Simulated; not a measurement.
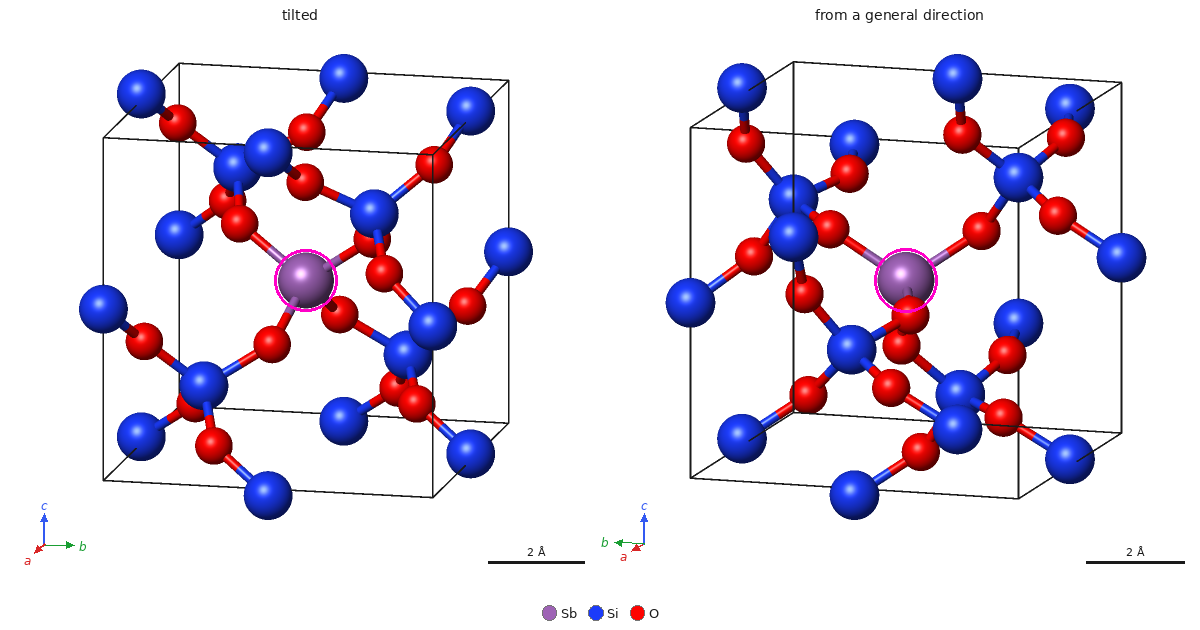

Shown here is a ball-and-stick view of the crystal, taken slightly off an axis and from a general direction. The supercell is outlined; an atom on or near a face, edge or corner is repeated at each equivalent position. The host is SiO2, in a cell of 24 sites, and the cell carries a charge of +1. A ring marks the defect's site.

Describe the defect.

Antimony on a silicon site (a substitutional impurity). It is bonded to four O in a tetrahedral arrangement at about 1.9 Å.

The atoms were relaxed in the host's cell with the program, DFT PBEsol, scalar-relativistic, plane waves, PAW.

Run time: the PBEsol relaxation behind this (24 atoms in its input) took 7.4 s on 8 threads of Arm Neoverse V1, with a peak memory of 0.46 GiB. The machine was shared with other jobs. The program was a development build.
